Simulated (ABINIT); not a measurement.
# CaCd (Pm-3m) in ABINIT: equation of state

Aim: energy against volume of CaCd in PBE, for its equilibrium volume and stiffness.

Everything below comes from runs of ABINIT 10.8.3 (patched build). Logs are shortened: lines on timing, memory, paths and dates and some standing lists are left out, and cuts for length are marked. The log counts tension as positive stress, the text compression.

## (1) The structure

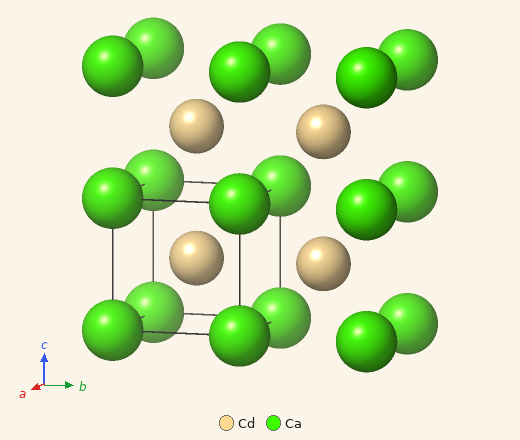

The structure, seen slightly off an axis (cadmium orange, calcium green).

The cell comes from a database or a generator and needn't be the stable form of this composition.

## (2) Equation of state, PBE

run.abi

```
ndtset 7
getwfk -1
scalecart1 3*0.9795861087
scalecart2 3*0.9864848297
scalecart3 3*0.9932883884
scalecart4 3*1.0000000000
scalecart5 3*1.0066227096
scalecart6 3*1.0131594038
scalecart7 3*1.0196128224

pp_dirpath "./"
pseudos "Cd.GGA_PBE-JTH.xml, Ca.GGA_PBE-JTH.xml"

acell 3*1.0
rprim
     7.1984587233     0.0000000000     0.0000000000
     0.0000000000     7.1984587233     0.0000000000
     0.0000000000     0.0000000000     7.1984587233
ntypat 2
znucl 48 20
natom 2
typat 1 2
xred
     0.5000000000     0.5000000000     0.5000000000
     0.0000000000     0.0000000000     0.0000000000

ecut 22.0
pawecutdg 44.0

kptopt 1
ngkpt 7 7 7
nshiftk 1
shiftk 0.0 0.0 0.0

ixc 11

nband 15
occopt 3
tsmear 0.05 eV

nstep 100
tolvrs 1.0e-9

iomode 3
prtwf 1
prtden 0
prteig 0
prtebands 0
enunit 1
```

Potentials or basis: JTH PAW PBE v2.0.

Launch:

```bash
abinit run.abi > log 2>&1
```

run.abo:

```text
.Version 10.8.3 of ABINIT
 DATASET    1 : space group Pm -3 m (#221); Bravais cP (primitive cubic)
================================================================================
 Values of the parameters that define the memory need for DATASET  1.
     intxc =       0    ionmov =       0      iscf =      17    lmnmax =      18
     lnmax =       6     mgfft =      30  mpssoang =       3    mqgrid =    3001
     natom =       2  nloc_mem =       2    nspden =       1   nspinor =       1
    nsppol =       1      nsym =      48    n1xccc =       1    ntypat =       2
    occopt =       3   xclevel =       2
       mpw =        1751          nfft =       27000          nkpt =          20
 PAW method is used; the additional fine FFT grid is defined by:
   mgfftf=        45    nfftf =     91125
================================================================================
================================================================================
[... 71 lines left out ...]
 DATASET    7 : space group Pm -3 m (#221); Bravais cP (primitive cubic)
================================================================================
 Values of the parameters that define the memory need for DATASET  7.
     intxc =       0    ionmov =       0      iscf =      17    lmnmax =      18
     lnmax =       6     mgfft =      32  mpssoang =       3    mqgrid =    3001
     natom =       2  nloc_mem =       2    nspden =       1   nspinor =       1
    nsppol =       1      nsym =      48    n1xccc =       1    ntypat =       2
    occopt =       3   xclevel =       2
       mpw =        1965          nfft =       32768          nkpt =          20
 PAW method is used; the additional fine FFT grid is defined by:
   mgfftf=        45    nfftf =     91125
================================================================================
================================================================================

--------------------------------------------------------------------------------
------------- Echo of variables that govern the present computation ------------
--------------------------------------------------------------------------------
 -outvars: echo values of preprocessed input variables --------
            acell      1.0000000000E+00  1.0000000000E+00  1.0000000000E+00 Bohr
              amu      1.12411000E+02  4.00780000E+01
             ecut      2.20000000E+01 Hartree
           enunit           1
           getwfk          -1
              ixc          11
           jdtset        1    2    3    4    5    6    7
         kptrlatt        7    0    0      0    7    0      0    0    7
          kptrlen1     4.93605712E+01
          kptrlen2     4.97081923E+01
          kptrlen3     5.00510182E+01
          kptrlen4     5.03892111E+01
          kptrlen5     5.07229242E+01
          kptrlen6     5.10523030E+01
          kptrlen7     5.13774857E+01
            natom           2
            nband          15
           ndtset           7
            ngfft1         30      30      30
            ngfft2         30      30      30
            ngfft3         32      32      32
[... 74 lines left out ...]

 chkinp: Checking input parameters for consistency, jdtset=   1.

 chkinp: Checking input parameters for consistency, jdtset=   2.
[... 40 lines left out ...]
 getcut: wavevector=  0.0000  0.0000  0.0000  ngfft=  45  45  45
         ecut(hartree)=     44.000   => boxcut(ratio)=   2.08968

--- Pseudopotential description ------------------------------------------------
- pspini: atom type   1  psp file is ./Cd.GGA_PBE-JTH.xml
 Pseudopotential format is: paw10
 basis_size (lnmax)=  6 (lmn_size= 18), orbitals=   0   0   1   1   2   2
 Spheres core radius: rc_sph= 2.50233826
 Shapefunction is BESSEL type: shapef(r,l)=aa(1,l)*jl(q(1,l)*r)+aa(2,l)*jl(q(2,l)*r)
 Radius for shape functions =  2.31074885
 Compensation charge density is not taken into account in XC energy/potential

- pspini: atom type   2  psp file is ./Ca.GGA_PBE-JTH.xml
 Pseudopotential format is: paw10
 basis_size (lnmax)=  6 (lmn_size= 18), orbitals=   0   0   1   1   2   2
 Spheres core radius: rc_sph= 1.91415326
 Shapefunction is SIN type: shapef(r)=[sin(pi*r/rshp)/(pi*r/rshp)]**2
 Radius for shape functions =  1.70813664
 Compensation charge density is not taken into account in XC energy/potential

   9.25291157E+02                                ecore*ucvol(ha*bohr**3)
--------------------------------------------------------------------------------

[... 1278 lines left out ...]
-Cartesian components of stress tensor (GPa)         [Pressure= -8.5851E-01 GPa]
- sigma(1 1)=  8.58507173E-01  sigma(3 2)=  0.00000000E+00
- sigma(2 2)=  8.58507173E-01  sigma(3 1)=  0.00000000E+00
- sigma(3 3)=  8.58507173E-01  sigma(2 1)=  0.00000000E+00

== END DATASET(S) ==============================================================
================================================================================

 -outvars: echo values of variables after computation  --------
            acell      1.0000000000E+00  1.0000000000E+00  1.0000000000E+00 Bohr
           etotal1    -8.4621781886E+01
           etotal2    -8.4622573020E+01
           etotal3    -8.4623136260E+01
           etotal4    -8.4623493368E+01
           etotal5    -8.4623664926E+01
           etotal6    -8.4623669115E+01
           etotal7    -8.4623524720E+01
            fcart1    -0.0000000000E+00 -0.0000000000E+00 -0.0000000000E+00
                      -0.0000000000E+00 -0.0000000000E+00 -0.0000000000E+00
            fcart2    -0.0000000000E+00 -0.0000000000E+00 -0.0000000000E+00
                      -0.0000000000E+00 -0.0000000000E+00 -0.0000000000E+00
            fcart3    -0.0000000000E+00 -0.0000000000E+00 -0.0000000000E+00
                      -0.0000000000E+00 -0.0000000000E+00 -0.0000000000E+00
            fcart4    -0.0000000000E+00 -0.0000000000E+00 -0.0000000000E+00
                      -0.0000000000E+00 -0.0000000000E+00 -0.0000000000E+00
            fcart5    -0.0000000000E+00 -0.0000000000E+00 -0.0000000000E+00
                      -0.0000000000E+00 -0.0000000000E+00 -0.0000000000E+00
[... 38 lines left out ...]
                       0.0000000000E+00  0.0000000000E+00  0.0000000000E+00
           xangst1     1.8657492408E+00  1.8657492408E+00  1.8657492408E+00
                       0.0000000000E+00  0.0000000000E+00  0.0000000000E+00
           xangst2     1.8788887528E+00  1.8788887528E+00  1.8788887528E+00
                       0.0000000000E+00  0.0000000000E+00  0.0000000000E+00
           xangst3     1.8918470159E+00  1.8918470159E+00  1.8918470159E+00
                       0.0000000000E+00  0.0000000000E+00  0.0000000000E+00
           xangst4     1.9046301537E+00  1.9046301537E+00  1.9046301537E+00
                       0.0000000000E+00  0.0000000000E+00  0.0000000000E+00
           xangst5     1.9172439661E+00  1.9172439661E+00  1.9172439661E+00
                       0.0000000000E+00  0.0000000000E+00  0.0000000000E+00
           xangst6     1.9296939510E+00  1.9296939510E+00  1.9296939510E+00
                       0.0000000000E+00  0.0000000000E+00  0.0000000000E+00
           xangst7     1.9419853266E+00  1.9419853266E+00  1.9419853266E+00
                       0.0000000000E+00  0.0000000000E+00  0.0000000000E+00
             xred      5.0000000000E-01  5.0000000000E-01  5.0000000000E-01
                       0.0000000000E+00  0.0000000000E+00  0.0000000000E+00
 Calculation completed.
```

It took 2.3 min on 1 thread of Arm Neoverse V2, shared host; peak memory 0.15 GiB.

Results:

```yaml
Equilibrium_volume: 28.48 Å³/atom
Bulk_modulus: 32 GPa
Pressure_derivative_of_the_bulk_modulus: 4.4
```

Energy against volume, from the lowest point:
```
volume (Å³/atom)  energy (meV/atom)
          25.979              25.68
          26.532              14.91
          27.084               7.25
          27.637               2.39
          28.190               0.06
          28.743               0.00
          29.295               1.96
```

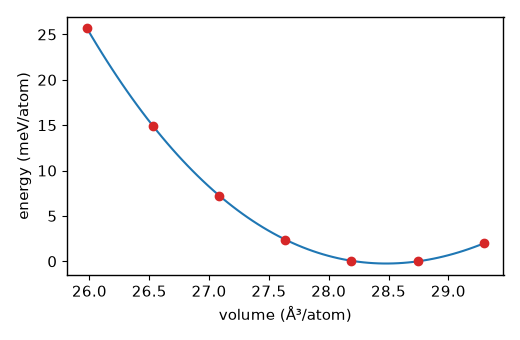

E(V) and its fit.

Caveat: pressures at fixed basis lie under the slope of the energies.
